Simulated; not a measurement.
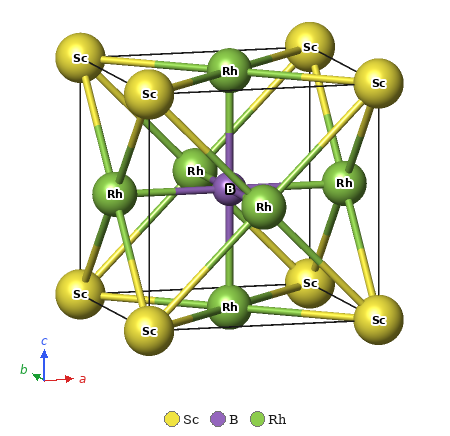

View slightly off an axis, drawn as a ball-and-stick model. The edges of the conventional unit cell are marked. Cell: a = 4.12 Å, b = 4.12 Å, c = 4.12 Å, α = 90.00°, β = 90.00°, γ = 90.00°.

Its origin is a structure as deposited in the Crystallography Open Database. Earlier steps of the study may have refined or changed the cell and positions. A calculation with the program used it as input.

> Caption:

The stoichiometry is ScBRh3. The symmetry is that of Pm-3m (No. 221), on a primitive cubic lattice. It belongs to the family called cubic antiperovskite. It has 5 atoms to the cell (1 Sc, 1 B, 3 Rh). The neighbours of Sc are twelve Rh in a cuboctahedral arrangement at about 2.9 Å. About every B there are six Rh in an octahedral arrangement at about 2.1 Å. The Rh atoms are each bonded to four Sc and two B in a distorted octahedral arrangement (about 2.9 Å to Sc, 2.1 Å to B). Some metal-metal contacts may not be counted. The bonds build a three-dimensional framework.

Method used: unnamed code, DFT r2SCAN, scalar-relativistic, plane waves, PAW. It ran with an energy cutoff of 500 eV, the zone sampled with 10×10×10 points, Gaussian smearing of 0.1 eV, no spin polarisation.

> Metal or not?

No gap: in this calculation bands cross the Fermi level.

> What are the atomic charges by Bader's partition?

Sc +1.70 e; B -0.02 e; Rh -0.56 e.

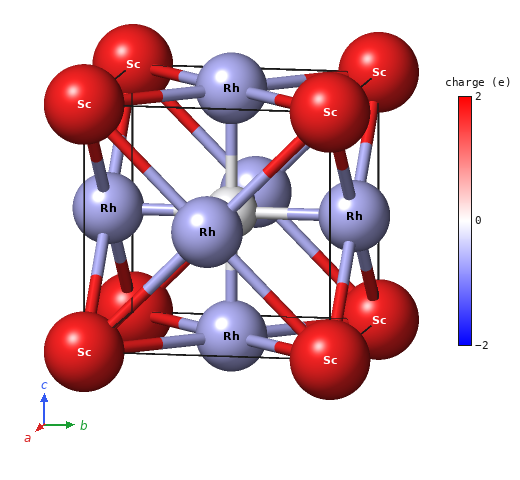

The atoms coloured by those charges. The run's cell of 5 atoms is drawn.

> Does the calculation find this structure at rest?

No. All forces vanish to within 0.01 eV/Å. The pressure is -3.9 GPa, so the cell would contract.

Cost: the r2SCAN single point behind this (5 atoms in its input) took 98 s (wall time) on one thread of AMD EPYC 7R43 (Zen 3). The command was `dft run input.yaml --threads 1 --pin off --max-ram 2560MiB --backend cpu --events-out ev --progress --plain --runs-dir out`. The host was shared with other jobs. The program was a development build.
